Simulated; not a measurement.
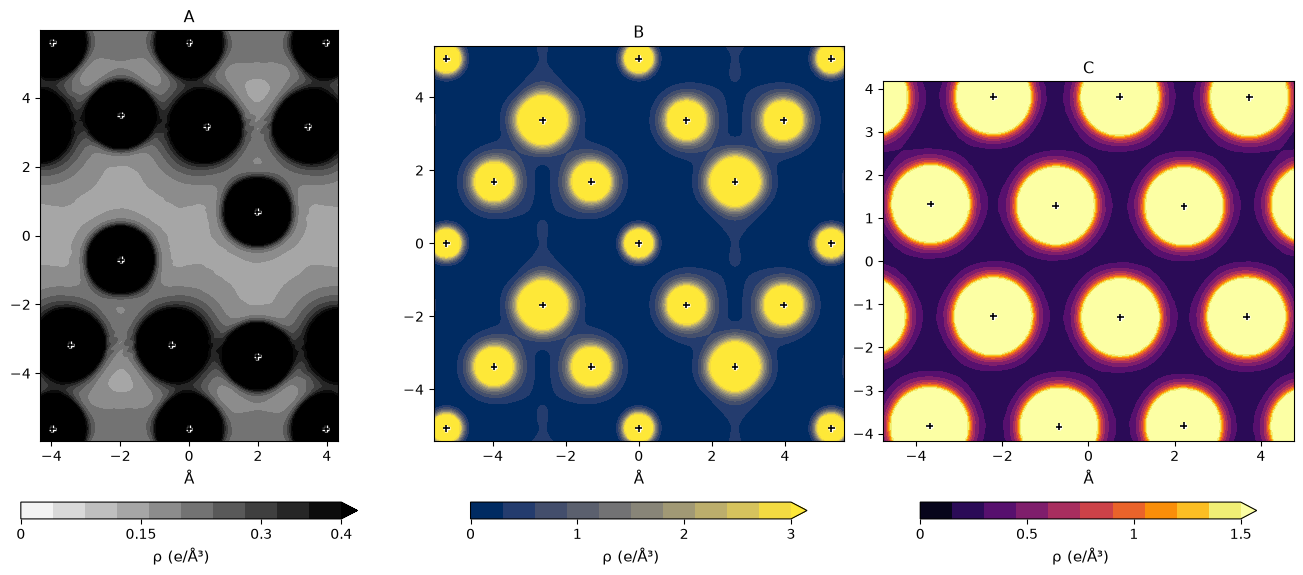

The valence pseudo-density of 3 systems, each on a plane through atoms (crosses mark nuclei in the plane).

The calculation used DFT PBE, scalar-relativistic, plane waves, PAW.

System 1: Ti2Co, the (11̄0) plane of the calculation cell. Space group Fd-3m; a cell that goes back to a database of computed crystals (as listed there, or changed since), not necessarily the ambient phase; computed without spin polarisation.

```
Ti Co
1.0
     0.00000    5.61255    5.61255
     5.61255    0.00000    5.61255
     5.61255    5.61255    0.00000
Ti Co
16 8
Direct
  0.62500 0.12500 0.12500
  0.12500 0.62500 0.12500
  0.12500 0.12500 0.62500
  0.12500 0.12500 0.12500
  0.31302 0.31302 0.68698
  0.68698 0.68698 0.31302
  0.31302 0.68698 0.31302
  0.68698 0.31302 0.68698
  0.68698 0.31302 0.31302
  0.31302 0.68698 0.68698
  0.93698 0.93698 0.56302
  0.56302 0.56302 0.93698
  0.93698 0.56302 0.93698
  0.56302 0.93698 0.56302
  0.56302 0.93698 0.93698
  0.93698 0.56302 0.56302
  0.97282 0.34239 0.34239
  0.34239 0.97282 0.34239
  0.34239 0.34239 0.97282
  0.34239 0.34239 0.34239
  0.27718 0.90761 0.90761
  0.90761 0.27718 0.90761
  0.90761 0.90761 0.27718
  0.90761 0.90761 0.90761
```

System 2: PdAu25 (cell with a defect), the (010) plane of the calculation cell. Computed without spin polarisation.

System 3: LiNbO2, the (110) plane of the conventional cell. Space group P6₃/mmc.

```
CELL_PARAMETERS angstrom
2.92031 0.00000 0.00000
-1.46016 2.52906 0.00000
0.00000 0.00000 10.53177
ATOMIC_POSITIONS crystal
Li 0.00000 0.00000 0.00000
Li 0.00000 0.00000 0.50000
Nb 0.33333 0.66667 0.75000
Nb 0.66667 0.33333 0.25000
O 0.33333 0.66667 0.12381
O 0.66667 0.33333 0.62381
O 0.33333 0.66667 0.37619
O 0.66667 0.33333 0.87619
```

Q: Which map belongs to which system?

A: Panel A is system 1, Ti2Co: the plane holds Ti and Co. Ti–Co (2.49 Å): ρ at the midpoint is about 0.34 e/Å³. Panel B is system 3, LiNbO2: the plane holds Li, Nb and O. Li–O (2.13 Å): the density is about 0.24 e/Å³ at the midpoint. Panel C is system 2, PdAu25: the plane holds Pd and Au. Pd–Au (2.89 Å): ρ is about 0.25 e/Å³ halfway.

Wall times: PBE single point (8 atoms), 24 s on 2 threads of AMD EPYC 9R45 (Zen 5); PBE cell relaxation (24 atoms), 84 s on 8 threads of Arm Neoverse V1; PBE relaxation (26 atoms), 3.6 min on 4 threads of Arm Neoverse V2. Launch command of the longest: `dft run input.yaml --threads 4 --pin off --max-ram 10240MiB --backend cpu --events-out ev --progress --plain --runs-dir out`. This isn't a like-for-like benchmark. The hosts were shared, and the program was a development build.
